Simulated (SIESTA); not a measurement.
**ZrS3: 7 runs along one coordinate**

System: ZrS3 (P2₁/m, 8 atoms in the cell).
Method: Kohn-Sham DFT of a periodic cell, LDA, PseudoDojo 0.4 standard, converted to PSML, no spin polarisation (SIESTA 5.4.2).

The 7 runs differ only in the geometry, by an even scaling of the cell at fixed fractional positions. The structure derives from a Materials Project entry.

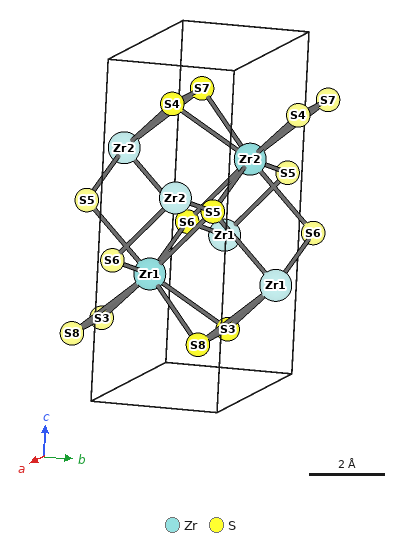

Figure 1. The structure of run 4 (ball-and-stick view of the cell of the calculation, seen slightly off an axis; neighbours outside the cell are drawn fainter; atoms are numbered from 1 in the order of the input). An atom can appear more than once, as a periodic image.

## Input of run 4
```
SystemName                      ZrS3
SystemLabel                     ZrS3
NumberOfSpecies                 2
NumberOfAtoms                   8
%block ChemicalSpeciesLabel
  1  40 Zr
  2  16 S
%endblock ChemicalSpeciesLabel

LatticeConstant                 1.0 Ang
%block LatticeVectors
     5.1784842734     0.0000000000     0.0000000000
     0.0000000000     3.6516246600     0.0000000000
    -1.1882176588     0.0000000000     9.1208161970
%endblock LatticeVectors
AtomicCoordinatesFormat         Fractional
%block AtomicCoordinatesAndAtomicSpecies
     0.7152415500     0.2500000000     0.3482132700  1  Zr
     0.2847584500     0.7500000000     0.6517867300  1  Zr
     0.4766156600     0.7500000000     0.1761873800  2  S
     0.5233843400     0.2500000000     0.8238126200  2  S
     0.7621364200     0.7500000000     0.5527937500  2  S
     0.2378635800     0.2500000000     0.4472062500  2  S
     0.1257356200     0.2500000000     0.8240944100  2  S
     0.8742643800     0.7500000000     0.1759055900  2  S
%endblock AtomicCoordinatesAndAtomicSpecies

%block kgrid.MonkhorstPack
    4   0   0  0.0
    0   5   0  0.0
    0   0   2  0.0
%endblock kgrid.MonkhorstPack
XC.Functional                   LDA
XC.Authors                      PW92
PAO.BasisSize                   DZP
PAO.EnergyShift                 0.003 Ry
Mesh.Cutoff                     800 Ry
OccupationFunction              FD
ElectronicTemperature           0.05 eV
MaxSCFIterations                120
SCF.MustConverge                false
SCF.Mixer.Method                Pulay
SCF.Mixer.Weight                0.25
SCF.Mixer.History               8
SCF.DM.Tolerance                5.0e-05
SCF.H.Tolerance                 1.0e-03 eV
WriteForces                     true
Charge.Mulliken                 end
%block PAO.Basis
  Zr 5
  n=4 0 2
    3.504 0.000
  n=5 0 2
    8.951 0.000
  n=4 1 2
    4.065 0.000
  n=5 1 1
    8.951
  n=4 2 2
    7.326 0.000
%endblock PAO.Basis
```

Command:
```bash
siesta ZrS3.fdf > ZrS3.out 2>&1
```

Lattice vectors (Å) and fractional positions of run 4:
```
   5.178484    0.000000    0.000000
   0.000000    3.651625    0.000000
  -1.188218    0.000000    9.120816
Zr  0.715242  0.250000  0.348213
Zr  0.284758  0.750000  0.651787
S   0.476616  0.750000  0.176187
S   0.523384  0.250000  0.823813
S   0.762136  0.750000  0.552794
S   0.237864  0.250000  0.447206
S   0.125736  0.250000  0.824094
S   0.874264  0.750000  0.175906
```

Run 3 differs from it as follows:
```diff
-     5.1784842734     0.0000000000     0.0000000000
-     0.0000000000     3.6516246600     0.0000000000
-    -1.1882176588     0.0000000000     9.1208161970
+     5.1437282982     0.0000000000     0.0000000000
+     0.0000000000     3.6271163735     0.0000000000
+    -1.1802428034     0.0000000000     9.0596008210
```

## Results, with one run withheld

```csv
run,volume per atom (Å³),"free energy per atom, from the lowest run given (meV)",pressure (GPa),gap on the mesh (eV)
1,20.266,5.93,3.39,0.81
2,20.697,0.00,1.07,0.84
3,21.128,?,?,?
4,21.559,5.35,−2.90,0.90
5,21.990,15.48,−4.59,0.93
6,22.422,29.92,−6.11,0.95
7,22.853,48.24,−7.47,0.97
```

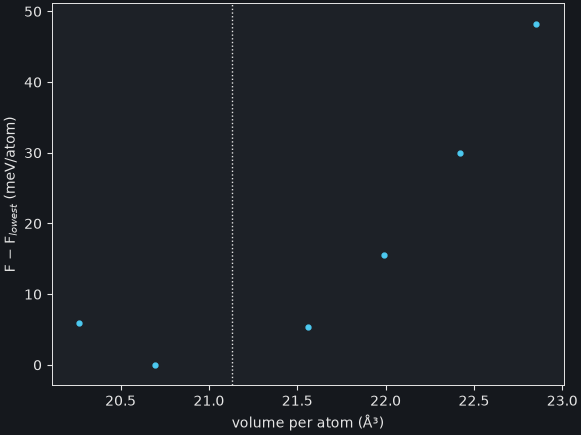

Figure 2. Free energy per atom of the runs given; the dotted line marks run 3.

Estimate the energy of run 3 from the others.

A cubic polynomial in V^(−2/3) (the Birch–Murnaghan form), fitted to the 6 runs given, misses them by at most 0.01 meV per atom. With x = V^(−2/3) − 0.12894 Å⁻², it reads F = 6.0794 − 4808 x + 8.5141e+05 x² + 6.6971e+05 x³ (meV per atom). At run 3 it gives 0.01 meV per atom, and the run itself gives 0.00. The slope of the fit gives a pressure −dF/dV of −1.03 GPa there, and the run prints −1.03 GPa. The fit has its minimum at 20.910 Å³ per atom, where V d²F/dV² gives 101 GPa. Cell shape and fractional positions are held, so this is the stiffness under even scaling; the relaxed bulk modulus wasn't computed and can be far lower in a crystal of layers, chains or molecules like this one. The gap on the mesh goes, without turning, from 0.81 eV in run 1 to 0.97 eV in run 7; run 3 has 0.87 eV. These are gaps of this functional on this mesh, which can miss the band edges; they aren't the measured gap.

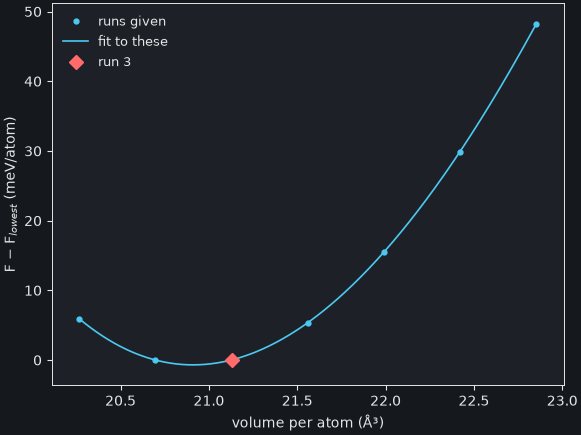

Figure 3. The fit and the withheld run.

## Some lines of the output (run 3)
```
[...]
outcell: Cell volume (Ang**3)        :    169.0241
stepf: Fermi-Dirac step function
siesta: Etot    =     -4570.062713
siesta: FreeEng =     -4570.062713
        iscf     Eharris(eV)        E_KS(eV)     FreeEng(eV)     dDmax    Ef(eV) dHmax(eV)
siesta: E_KS(eV) =            -4572.0938
siesta: E_KS - E_eggbox =     -4572.0938
siesta: Etot    =     -4572.093787
siesta: FreeEng =     -4572.093805
siesta:         Fermi =      -5.750821
siesta: Cell volume =        169.024077 Ang**3
    Orbital volume contribution        =           7.073374 eV
```

Notes: Points of doubt noted for this run: mulliken charges of long orbitals. With a small basis of atomic orbitals these values can differ much from converged plane-wave results.

Timing: 7 timed runs behind this (LDA single point; inputs of 8 atoms) took 1.8 to 2.3 min of wall time each (median 2.1 min), on one thread of Arm Neoverse V1. The hosts were shared, so the times are rough.
